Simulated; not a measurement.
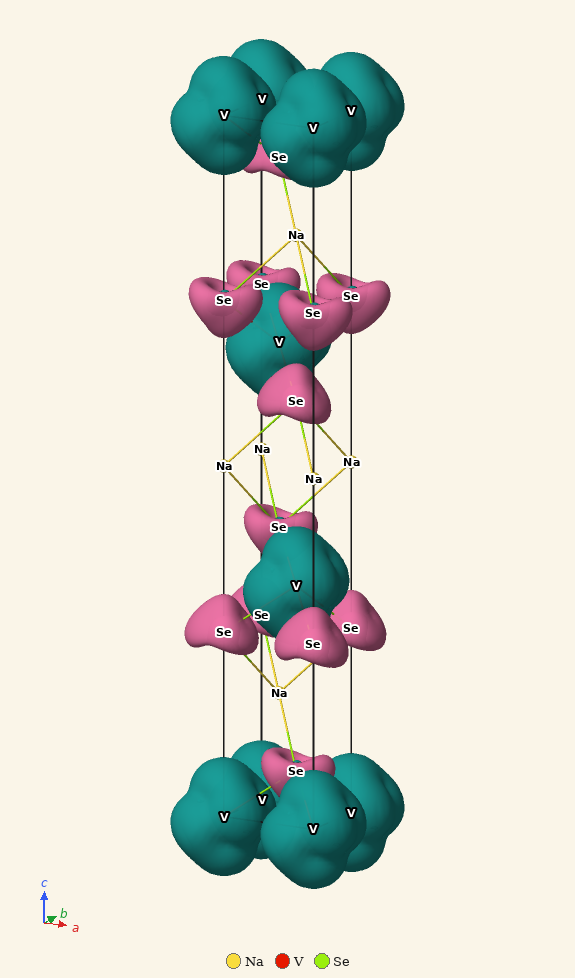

Figure 1: NaVSe$_{2}$. Isosurfaces of the magnetisation density (up minus down) at +0.015 (teal) and −0.015 e/Å³ (pink), seen slightly off an axis. Sticks mark near contacts.

Space group R-3m; a cell that goes back to a database of computed crystals (as listed there, or changed since), not necessarily the ambient phase; computed pressure about 3 GPa in this cell; Hubbard U of 2 eV on V d only; the program warned that the state left the space group; spin-polarised.

Method: DFT, PBE+U, PAW with the program's default frozen-core files, scalar-relativistic.

In a PAW calculation such maps are meaningful between the atoms, not at the nuclei.

```xyz
12
Lattice="3.7631 0.0000 0.0000 -1.8815 3.2589 0.0000 0.0000 0.0000 20.3116" Properties=species:S:1:pos:R:3 pbc="T T T"
Na    0.0000    2.1726    3.3853
Na    0.0000    0.0000   10.1558
Na    1.8815    1.0863   16.9263
V     0.0000    0.0000    0.0000
V     1.8815    1.0863    6.7705
V     0.0000    2.1726   13.5412
Se    0.0000    0.0000    5.3600
Se    1.8815    1.0863   12.1305
Se    0.0000    2.1726   18.9010
Se    1.8815    1.0863    1.4106
Se    0.0000    2.1726    8.1811
Se    0.0000    0.0000   14.9516
```

### Which atoms carry the moments, and with what signs?

The largest spin moments sit on V: +1.9 μB (×3) in one cell of 12 atoms, with smaller moments on other sites: Se (up to −0.08 μB): parallel main moments, as the calculation's own cell holds one site of this kind. The cell of the calculation (4 atoms) carries 2.0 μB of net spin moment.

Run time: the run behind this (4 atoms in its input) needed 9.9 min of wall time on 2 threads of AMD EPYC 7R43 (Zen 3), with a peak memory of 4.8 GiB. Launch command: `dft run input.yaml --threads 2 --pin off --max-ram 6144MiB --backend cpu --events-out ev --progress --plain --runs-dir out`. The host was shared, and the program was a development build.
